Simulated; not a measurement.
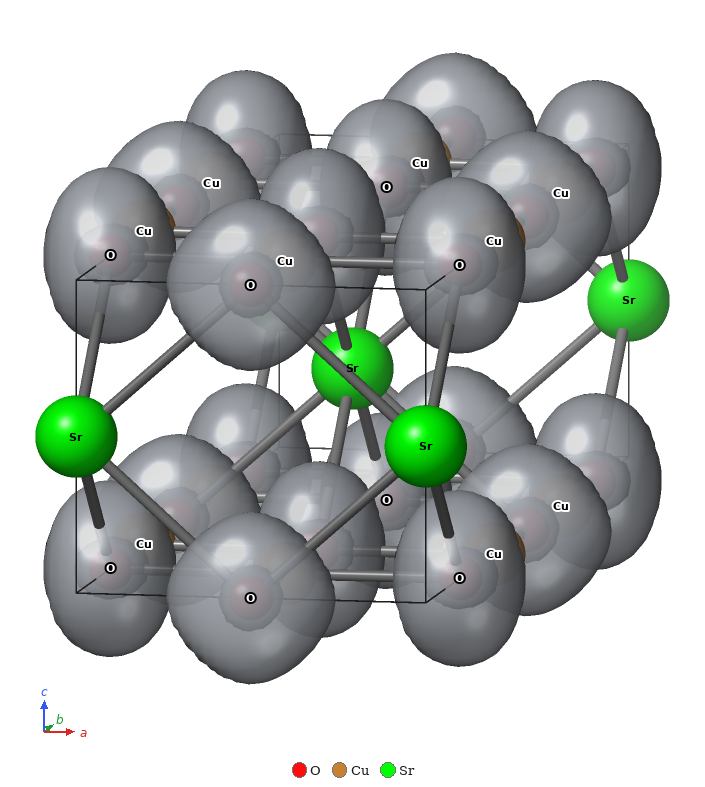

Figure 1: SrCu2O3. Isosurface of the electron localisation function at 0.7 (grey), seen slightly off an axis. Core shells are left out. Sticks mark near contacts.

Space group Cmmm (the run itself found Amm2); computed pressure about 7 GPa in this cell; Hubbard U of 2.84 eV on Cu d only; the program warned that a starting moment wasn't kept; spin-polarised.

Computed with DFT, PAW plane waves, PBE+U.

Core electrons are frozen (PAW), and the valence fields are smoothed inside the atomic spheres.

### What do the ELF domains correspond to?

The surface consists of six regions wrapped around O (the valence shell of each), counted in one cell of 12 atoms. Any copies at cell faces, edges or corners count once. Along the contacts the grid gives the following. Cu–O (1.89 Å): the ELF peaks at about 0.85 in the valence shell of O, 0.6 Å from its nucleus, and is about 0.25 at the midpoint: no localised pair shows between them. Sr–O (2.61 Å): the ELF is about 0.05 at the midpoint (no localised pair shows between them).

### Does the calculation give a band gap?

It has no gap at the Fermi level in this calculation; for some compounds with open d or f shells that is a failure of the functional, or of the magnetic order tried, and not a property.

### Which way does charge flow, and how much by Bader's partition?

Electrons move from Cu and Sr towards O. Bader charges: O −1.23 to −1.09, Cu +0.92 and Sr +1.56 e.

Time and hardware: the run behind this (6 atoms in its input) took 66 s (wall time) on one thread (processor not recorded). The program was a development build.
